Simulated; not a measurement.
Input

```
crystal:
  lattice:
    - [3.921892618, 0.0, 0.0]
    - [0.0, 3.921892618, 0.0]
    - [0.0, 0.0, 4.1450091386]
  atoms:
    - { symbol: Ti, position: [0.5, 0.5, 0.5] }
    - { symbol: Pb, position: [0.0, 0.0, 0.0] }
    - { symbol: O, position: [0.5, 0.0, 0.5] }
    - { symbol: O, position: [0.5, 0.5, 0.0] }
    - { symbol: O, position: [0.0, 0.5, 0.5] }
basis:
  ecutwfc: 420
kpoints:
  mp_grid: { grid: [8, 8, 8] }
hamiltonian:
  xc: pbe
scf:
  occupations: { method: gaussian, width: 0.02 }
output:
  forces: true
  stress: true
  eigenvalues: true
  write_density: true
  write_potential: true
  elf: true
  volumetric_format: npy
relax:
  adjacent_minimum: "off"
  f_tol: 0.008
  max_steps: 40
  cell: { stress_tol: 0.015, fix: [c, angles] }
```

Launched as:

```sh
dft run input.yaml --threads 1 --pin off --max-ram 2560MiB --backend cpu --events-out ev --progress --plain --runs-dir out
```

Below, planes, directions and counts refer to the conventional cell (a = 3.92 Å, b = 3.92 Å, c = 4.15 Å, α = 90.00°, β = 90.00°, γ = 90.00°).

The fields are those of the relaxed geometry.

Space group P4/mmm; a structure from a database of computed crystals, not necessarily the ambient phase; changed on purpose from its base cell (uniaxial strain along c, a, b and atoms relaxed: +4.5 %); computed pressure about −3 GPa in this cell; computed without spin polarisation.

Method: DFT PBE, scalar-relativistic, plane waves, PAW.

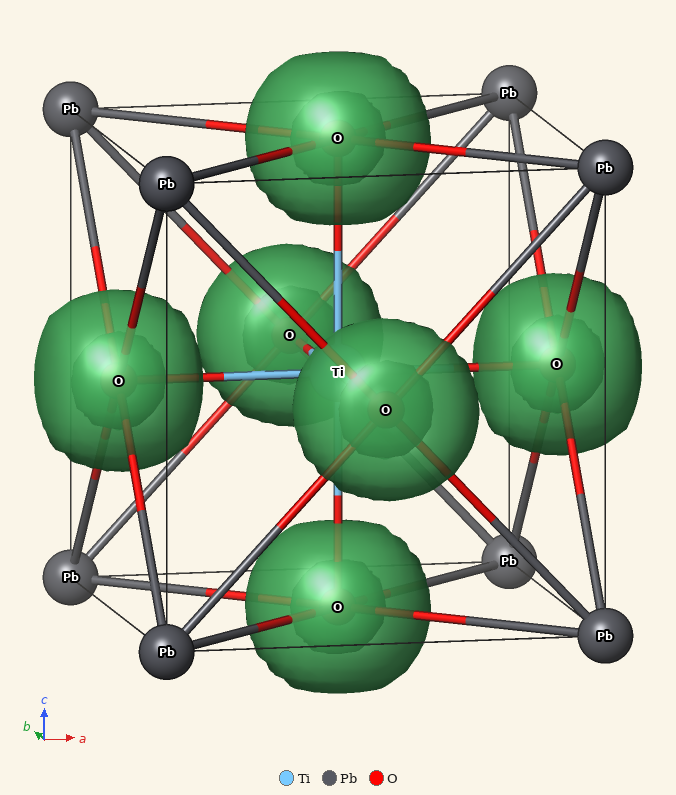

TiPbO3. Isosurface of the electron localisation function at 0.75 (green), seen slightly off an axis. Only the valence region is drawn (cores and ρ < 0.01 e/Å³ removed). Sticks mark near contacts.

Core electrons are frozen (PAW), and the valence fields are smoothed inside the atomic spheres.

Q: What do the ELF domains correspond to?

A: At this value the surface marks out three regions wrapped around O (the valence shell of each), counted in one cell of 5 atoms. Any copies at cell faces, edges or corners count once. Profiles from the grid: Ti–O (1.96 Å): the ELF peaks at about 0.85 in the valence shell of O, 0.6 Å from its nucleus, and is about 0.20 at the midpoint (no localised pair shows between them). Pb–O (2.77 Å): the ELF is about 0.10 at the midpoint; no shared electron pair shows on this line.

Q: Metal or insulator at this level of theory?

A: It is gapped, with a Kohn–Sham gap of 1.5 eV on the k-point mesh, an upper bound to the gap of this method.

Time and hardware: the PBE cell relaxation behind this (5 atoms in its input) needed 16 s on one thread of Intel Xeon 6975P-C (Granite Rapids), with a peak memory of 0.48 GiB. The host was shared, and the program was a development build.
